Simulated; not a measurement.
System: Ta₂N, space group P-3m1 (No. 164).

Structure:
```yaml
crystal:
  lattice:
    - [3.07862, 0.00000, 0.00000]
    - [-1.53931, 2.66616, 0.00000]
    - [0.00000, 0.00000, 4.82326]
  atoms:
    - { symbol: Ta, position: [0.66667, 0.33333, 0.74626] }
    - { symbol: Ta, position: [0.33333, 0.66667, 0.25374] }
    - { symbol: N, position: [0.00000, 0.00000, 0.00000] }
```

How it was computed, with an electronic-structure code: all atoms of one element of a crystal moved along a line, all else fixed, by plane-wave density functional theory with PAW datasets, free energies less that of the undisturbed cell; scalar-relativistic. Level: PBEsol, no spin polarisation.

```tsv
setting	value
wave cutoff	420 eV
k mesh	18×18×10
occupations	Gaussian
smearing width	0.15 eV
k shift	(0, 0, 0) (mesh steps)
start	relaxed
moved element	Ta
direction	(0, -0.5991, -0.8007) (Cartesian unit vector)
```

Describe the result: the energy change and force along the direction (sum over moved atoms) against displacement. The displacement takes the values −0.100, −0.050, 0.000, 0.075 Å.

The energy rises on both sides of the starting structure, which is therefore the lowest of these points. The energy change is 0.0784 eV/cell at displacement −0.100 Å and 0.0439 eV/cell at 0.075 Å; the lowest computed point is at displacement 0.000 Å (0.0000 eV/cell), and no other minimum shows. The force along the direction (sum over moved atoms) falls from 1.58 eV/Å at displacement −0.100 Å to −1.18 eV/Å at 0.075 Å, and changes sign near 0.000 Å.

| displacement (Å) | energy change (eV/cell) | force along the direction (sum over moved atoms) (eV/Å) |
| --- | --- | --- |
| −0.100 | 0.0784 | 1.58 |
| −0.050 | 0.0195 | 0.78 |
| 0.000 | 0.0000 | 0.00 |
| 0.075 | 0.0439 | −1.18 |

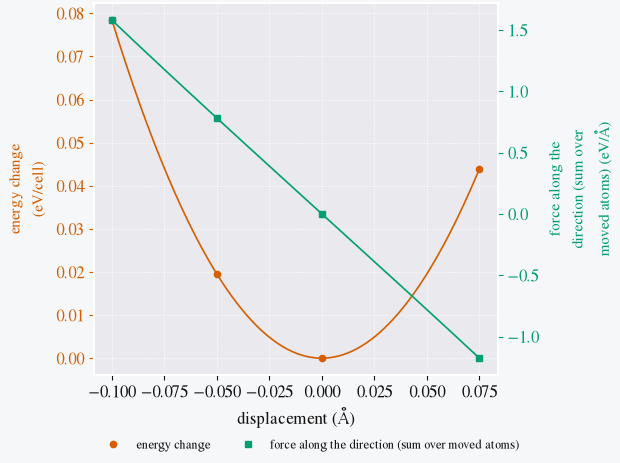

Keep in mind: no spin polarisation, a magnetic state may lie lower.

Time and hardware: 4 of the runs behind this (PBEsol single point; inputs of 3 atoms) took 3.1 to 76 s of wall time each, on 1 to 2 threads of Intel Xeon 6975P-C (Granite Rapids) or Intel Xeon Platinum 8259CL (Skylake/Cascade Lake). Launch command of the longest: `dft run input.yaml --threads 1 --pin off --max-ram 2560MiB --backend cpu --events-out ev --progress --plain --runs-dir out`. The hosts were shared, and the program was a development build.
